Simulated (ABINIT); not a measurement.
# AlPt3 (Pm-3m) in ABINIT: a series of runs

The runs below take AlPt3 through single point, with PW91, WC.

All numbers are computed with ABINIT 10.8.3 (patched build); they aren't measurements. Logs are shortened: lines on timing, memory, paths and dates and some standing lists are left out, and cuts for length are marked. The log counts tension as positive stress, the text compression.

### 1 The structure

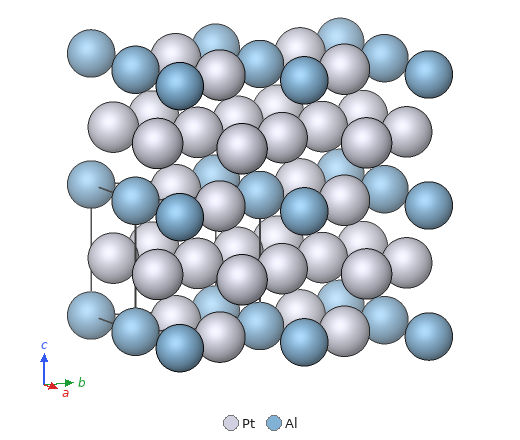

The structure, seen slightly off an axis (platinum light grey, aluminium light blue).

The cell comes from a database or a generator and needn't be the stable form of this composition.

### 2 Single point, PW91

run.abi reads:

```
# Pseudopotentials
pp_dirpath "./"
pseudos "Pt.GGA_PBE-JTH.xml, Al.GGA_PBE-JTH.xml"

# Structure
acell 7.3509056321 7.3509056321 7.3509056321
rprim
     1.0000000000     0.0000000000     0.0000000000
     0.0000000000     1.0000000000     0.0000000000
     0.0000000000     0.0000000000     1.0000000000
ntypat 2
znucl 78 13
natom 4
typat 1 1 1 2
xred
     0.5000000000     0.0000000000     0.5000000000
     0.5000000000     0.5000000000     0.0000000000
     0.0000000000     0.5000000000     0.5000000000
     0.0000000000     0.0000000000     0.0000000000

# Plane-wave basis
ecut 517.016339 eV
pawecutdg 38.0
pawxcdev 0

# k points
kptopt 1
ngkpt 7 7 7
nshiftk 1
shiftk 0.0 0.0 0.0

# Exchange and correlation
ixc -109134

# Bands and occupations
nband 21
occopt 3
tsmear 0.05 eV

# SCF cycle
nstep 100
tolvrs 1.0e-9

# Output
iomode 3
prtwf 0
prtden 0
prteig 0
prtebands 0
```

Potentials or basis: JTH PAW PBE v2.0.

Started as:

```
abinit run.abi > log 2>&1
```

run.abo:

```text
.Version 10.8.3 of ABINIT
 Symmetries : space group Pm -3 m (#221); Bravais cP (primitive cubic)
================================================================================
 Values of the parameters that define the memory need of the present run
     intxc =       0    ionmov =       0      iscf =      17    lmnmax =      18
     lnmax =       6     mgfft =      30  mpssoang =       3    mqgrid =    3001
     natom =       4  nloc_mem =       2    nspden =       1   nspinor =       1
    nsppol =       1      nsym =      48    n1xccc =       1    ntypat =       2
    occopt =       3   xclevel =       2
       mpw =        1588          nfft =       27000          nkpt =          20
 PAW method is used; the additional fine FFT grid is defined by:
   mgfftf=        45    nfftf =     91125
================================================================================
================================================================================

--------------------------------------------------------------------------------
------------- Echo of variables that govern the present computation ------------
--------------------------------------------------------------------------------
 -outvars: echo values of preprocessed input variables --------
            acell      7.3509056321E+00  7.3509056321E+00  7.3509056321E+00 Bohr
              amu      1.95080000E+02  2.69815390E+01
             ecut      1.90000000E+01 Hartree
              ixc     -109134
         kptrlatt        7    0    0      0    7    0      0    0    7
          kptrlen      5.14563394E+01
            natom           4
            nband          21
            ngfft          30      30      30
          ngfftdg          45      45      45
             nkpt          20
            nstep         100
             nsym          48
           ntypat           2
           occopt           3
        pawecutdg      3.80000000E+01 Hartree
         pawxcdev           0
           prtden           0
        prtebands           0
           prteig           0
            prtwf           0
          spgroup         221
           tolvrs      1.00000000E-09
           tsmear      1.83746611E-03 Hartree
            typat      1  1  1  2
           useylm           1
           xangst      1.9449658687E+00  0.0000000000E+00  1.9449658687E+00
                       1.9449658687E+00  1.9449658687E+00  0.0000000000E+00
                       0.0000000000E+00  1.9449658687E+00  1.9449658687E+00
                       0.0000000000E+00  0.0000000000E+00  0.0000000000E+00
            xcart      3.6754528161E+00  0.0000000000E+00  3.6754528161E+00
                       3.6754528161E+00  3.6754528161E+00  0.0000000000E+00
                       0.0000000000E+00  3.6754528161E+00  3.6754528161E+00
                       0.0000000000E+00  0.0000000000E+00  0.0000000000E+00
             xred      5.0000000000E-01  0.0000000000E+00  5.0000000000E-01
                       5.0000000000E-01  5.0000000000E-01  0.0000000000E+00
                       0.0000000000E+00  5.0000000000E-01  5.0000000000E-01
                       0.0000000000E+00  0.0000000000E+00  0.0000000000E+00
            znucl       78.00000   13.00000

================================================================================

 chkinp: Checking input parameters for consistency.

================================================================================
== DATASET  1 ==================================================================

--- !DatasetInfo
iteration_state: {dtset: 1, }
dimensions: {natom: 4, nkpt: 20, mband: 21, nsppol: 1, nspinor: 1, nspden: 1, mpw: 1588, }
cutoff_energies: {ecut:  19.0, pawecutdg:  38.0, }
electrons: {nelect:   3.30000000E+01, charge:   0.00000000E+00, occopt:   3.00000000E+00, tsmear:   1.83746611E-03, }
meta: {optdriver: 0, ionmov: 0, optcell: 0, iscf: 17, paral_kgb: 0, }
...

 Real(R)+Recip(G) space primitive vectors, cartesian coordinates (Bohr,Bohr^-1):
 R(1)=  7.3509056  0.0000000  0.0000000  G(1)=  0.1360377  0.0000000  0.0000000
 R(2)=  0.0000000  7.3509056  0.0000000  G(2)=  0.0000000  0.1360377  0.0000000
 R(3)=  0.0000000  0.0000000  7.3509056  G(3)=  0.0000000  0.0000000  0.1360377
 Unit cell volume ucvol=  3.9721217E+02 bohr^3
 Angles (23,13,12)=  9.00000000E+01  9.00000000E+01  9.00000000E+01 degrees

 Coarse grid specifications (used for wave-functions):

 getcut: wavevector=  0.0000  0.0000  0.0000  ngfft=  30  30  30
         ecut(hartree)=     19.000   => boxcut(ratio)=   2.07988

 Fine grid specifications (used for densities):

 getcut: wavevector=  0.0000  0.0000  0.0000  ngfft=  45  45  45
[... 72 lines left out ...]
pressure_GPa:   6.1478E+00
xred      :
- [  5.0000E-01,   0.0000E+00,   5.0000E-01, Pt]
- [  5.0000E-01,   5.0000E-01,   0.0000E+00, Pt]
- [  0.0000E+00,   5.0000E-01,   5.0000E-01, Pt]
- [  0.0000E+00,   0.0000E+00,   0.0000E+00, Al]
cartesian_forces: # hartree/bohr
- [ -0.00000000E+00,  -0.00000000E+00,  -0.00000000E+00, ]
- [ -0.00000000E+00,  -0.00000000E+00,  -0.00000000E+00, ]
- [ -0.00000000E+00,  -0.00000000E+00,  -0.00000000E+00, ]
- [ -0.00000000E+00,  -0.00000000E+00,  -0.00000000E+00, ]
force_length_stats: {min:   0.00000000E+00, max:   0.00000000E+00, mean:   0.00000000E+00, }
...

 Integrated electronic density in atomic spheres:
 ------------------------------------------------
 Atom  Sphere_radius  Integrated_density
    1        2.51622          8.69266320
    2        2.51622          8.69266320
    3        2.51622          8.69266320
    4        1.90363          0.70603640

================================================================================

 ----iterations are completed or convergence reached----

 Mean square residual over all n,k,spin=   36.803E-08; max=  72.978E-06
 reduced coordinates (array xred) for    4 atoms
       0.500000000000      0.000000000000      0.500000000000
       0.500000000000      0.500000000000      0.000000000000
       0.000000000000      0.500000000000      0.500000000000
       0.000000000000      0.000000000000      0.000000000000
 rms dE/dt=  0.0000E+00; max dE/dt=  0.0000E+00; dE/dt below (all hartree)
    1       0.000000000000      0.000000000000      0.000000000000
    2       0.000000000000      0.000000000000      0.000000000000
    3       0.000000000000      0.000000000000      0.000000000000
    4       0.000000000000      0.000000000000      0.000000000000

 cartesian coordinates (angstrom) at end:
    1      1.94496586868343     0.00000000000000     1.94496586868343
    2      1.94496586868343     1.94496586868343     0.00000000000000
    3      0.00000000000000     1.94496586868343     1.94496586868343
    4      0.00000000000000     0.00000000000000     0.00000000000000

 cartesian forces (hartree/bohr) at end:
    1     -0.00000000000000    -0.00000000000000    -0.00000000000000
    2     -0.00000000000000    -0.00000000000000    -0.00000000000000
    3     -0.00000000000000    -0.00000000000000    -0.00000000000000
    4     -0.00000000000000    -0.00000000000000    -0.00000000000000
 frms,max,avg= 0.0000000E+00 0.0000000E+00   0.000E+00  0.000E+00  0.000E+00 h/b

 cartesian forces (eV/Angstrom) at end:
    1     -0.00000000000000    -0.00000000000000    -0.00000000000000
    2     -0.00000000000000    -0.00000000000000    -0.00000000000000
    3     -0.00000000000000    -0.00000000000000    -0.00000000000000
    4     -0.00000000000000    -0.00000000000000    -0.00000000000000
 frms,max,avg= 0.0000000E+00 0.0000000E+00   0.000E+00  0.000E+00  0.000E+00 e/A
 length scales=  7.350905632100  7.350905632100  7.350905632100 bohr
              =  3.889931737367  3.889931737367  3.889931737367 angstroms
 Fermi (or HOMO) energy (hartree) =   0.35241   Average Vxc (hartree)=  -0.43918
 Eigenvalues (hartree) for nkpt=  20  k points:
 kpt#   1, nband= 21, wtk=  0.00292, kpt=  0.0000  0.0000  0.0000 (reduced coord)
  -0.03991    0.08335    0.13361    0.13361    0.13361    0.13401    0.13401    0.26068
   0.26068    0.26068    0.31738    0.31738    0.35601    0.36079    0.36079    0.36079
   0.37437    0.37437    0.37437    0.57562    0.61676
      occupation numbers for kpt#   1
   2.00000    2.00000    2.00000    2.00000    2.00000    2.00000    2.00000    2.00000
   2.00000    2.00000    2.00000    2.00000    0.24792    0.02068    0.02068    0.02068
   0.00001    0.00001    0.00001    0.00000    0.00000
 prteigrs : prtvol=0 or 1, do not print more k-points.

--- !EnergyTerms
iteration_state     : {dtset: 1, }
comment             : Components of total free energy in Hartree
kinetic             :  2.48142825453084E+01
hartree             :  9.92941511402830E+00
xc                  : -9.81156114796225E+00
Ewald energy        : -9.05393010319372E+01
psp_core            :  7.64542499984531E+00
local_psp           : -3.38627960619141E+01
PAW spherical_terms :  8.43715239167238E+00
internal            : -8.33873831909591E+01
'-kT*entropy'       : -8.60108030942460E-04
total_energy        : -8.33882432989901E+01
total_energy_eV     : -2.26910969678266E+03
...

--- !EnergyTermsDC
iteration_state     : {dtset: 1, }
comment             : '"Double-counting" decomposition of free energy'
band_energy         :  7.01844486052847E+00
Ewald energy        : -9.05393010319372E+01
psp_core            :  7.64542499984531E+00
xc_dc               : -8.49390957820297E+00
PAW spherical_terms :  9.82003095292116E-01
internal            : -8.33873376544743E+01
'-kT*entropy'       : -8.60108030942460E-04
total_energy_dc     : -8.33881977625052E+01
total_energy_dc_eV  : -2.26910845767178E+03
...

--- !EnergyTermsWithPAWCore
iteration_state     : {dtset: 1, }
comment             : 'Components of total free energy, including PAW core contributions'
Total energy        : -5.54894963562213E+04
Total energy DC     : -5.54894963106848E+04
Total energy (eV)   : -1.50994611794409E+06
Total energy DC (eV): -1.50994611670498E+06
...

 Cartesian components of stress tensor (hartree/bohr^3)
  sigma(1 1)= -2.08958889E-04  sigma(3 2)=  0.00000000E+00
  sigma(2 2)= -2.08958889E-04  sigma(3 1)=  0.00000000E+00
  sigma(3 3)= -2.08958889E-04  sigma(2 1)=  0.00000000E+00

-Cartesian components of stress tensor (GPa)         [Pressure=  6.1478E+00 GPa]
- sigma(1 1)= -6.14778277E+00  sigma(3 2)=  0.00000000E+00
- sigma(2 2)= -6.14778277E+00  sigma(3 1)=  0.00000000E+00
- sigma(3 3)= -6.14778277E+00  sigma(2 1)=  0.00000000E+00

== END DATASET(S) ==============================================================
================================================================================

 -outvars: echo values of variables after computation  --------
            acell      7.3509056321E+00  7.3509056321E+00  7.3509056321E+00 Bohr
           etotal     -8.3388197763E+01
            fcart     -0.0000000000E+00 -0.0000000000E+00 -0.0000000000E+00
                      -0.0000000000E+00 -0.0000000000E+00 -0.0000000000E+00
                      -0.0000000000E+00 -0.0000000000E+00 -0.0000000000E+00
                      -0.0000000000E+00 -0.0000000000E+00 -0.0000000000E+00
           strten     -2.0895888922E-04 -2.0895888922E-04 -2.0895888922E-04
                       0.0000000000E+00  0.0000000000E+00  0.0000000000E+00
           xangst      1.9449658687E+00  0.0000000000E+00  1.9449658687E+00
                       1.9449658687E+00  1.9449658687E+00  0.0000000000E+00
                       0.0000000000E+00  1.9449658687E+00  1.9449658687E+00
                       0.0000000000E+00  0.0000000000E+00  0.0000000000E+00
             xred      5.0000000000E-01  0.0000000000E+00  5.0000000000E-01
                       5.0000000000E-01  5.0000000000E-01  0.0000000000E+00
                       0.0000000000E+00  5.0000000000E-01  5.0000000000E-01
                       0.0000000000E+00  0.0000000000E+00  0.0000000000E+00
 Calculation completed.
```

Wall time 47 s (1 thread of Arm Neoverse V1, shared host); peak memory 0.14 GiB.

What came out:

```yaml
Free_energy: -2269.1085 eV
Pressure: 6.1 GPa
Band_gap_on_the_k_mesh: none (metal or under the smearing width)
Valence_electrons_inside_the_program's_atomic_spheres: Pt 8.69; Al 0.71
```

Levels at points of the mesh, in eV from the Fermi level:
| k point | band 12 | band 13 | band 14 | band 15 | band 16 | band 17 | band 18 | band 19 | band 20 | band 21 |
| --- | --- | --- | --- | --- | --- | --- | --- | --- | --- | --- |
| (0.00, 0.00, 0.00) | -0.95 | 0.10 | 0.23 | 0.23 | 0.23 | 0.60 | 0.60 | 0.60 | 6.07 | 7.19 |

Caveat: the PAW data sets were made with another functional, which shifts forces and pressure a little.

### 3 Single point, WC

Edit run.abi of step 2 so:

```diff
@@ -32,3 +32,3 @@
 # Exchange and correlation
-ixc -109134
+ixc 23
```

Potentials or basis: JTH PAW PBE v2.0.

Started as:

```
abinit run.abi > log 2>&1
```

Run time: 37 s. Hardware: 1 thread of Arm Neoverse V1, shared host; peak memory 0.14 GiB.

It converged, with:

```
Free energy                                           : -2270.0763 eV
Pressure                                              : -0.5 GPa
Band gap on the k mesh                                : none (metal or under the smearing width)
Valence electrons inside the program's atomic spheres : Pt 8.68; Al 0.70
```

Levels at points of the mesh, in eV from the Fermi level:
| k point | band 13 | band 14 | band 15 | band 16 | band 17 | band 18 | band 19 | band 20 |
| --- | --- | --- | --- | --- | --- | --- | --- | --- |
| (0.00, 0.00, 0.00) | 0.11 | 0.19 | 0.19 | 0.19 | 0.60 | 0.60 | 0.60 | 6.11 |

Caveat: the PAW data sets were made with another functional, which shifts forces and pressure a little.
